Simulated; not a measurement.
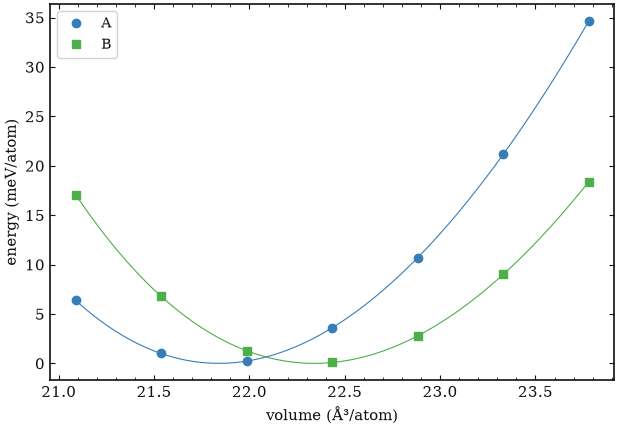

The figure compares two calculations of the energy against volume, each curve from its own zero. The first is for As, space group Cmce (No. 64).

The cell holds 4 atoms.

How it was computed, with an electronic-structure code: plane-wave DFT, no spin polarisation; energies at scaled volumes of the given cell, shape and fractions fixed, counted from the fit's minimum, third-order Birch-Murnaghan fit. Level: LDA.

- k mesh: 8×8×6
- occupations: Fermi–Dirac
- smearing width: 0.05 eV
- potentials: built-in PAW
- wave cutoff: 420 eV
- density cutoff: 1680 eV

In the second, the level changes from LDA to PBEsol.

### Which of A and B is the second calculation, and what did the change do?

B. The equilibrium volume rises from 21.84 to 22.34 Å³/atom (+2.3 %) and the bulk modulus falls from 74.5 to 70.7 GPa (−5.1 %).

For both, limits of the calculation: the atomic fractions, and in a volume scan the shape, are frozen while scaling, which makes layered, chain and framework solids too stiff.

V0 and the bulk modulus come from third-order Birch–Murnaghan fits.

Wall time of the runs with 4 atoms in the input: LDA single point (7 runs), 10 to 14 s each; PBEsol single point (7 runs), 9.4 to 15 s each; LDA equation of state, 81 s; PBEsol equation of state, 82 s. They ran on one thread of Intel Xeon at 2.3 GHz. This isn't a like-for-like benchmark. The hosts were shared with other jobs. The program was a development build.
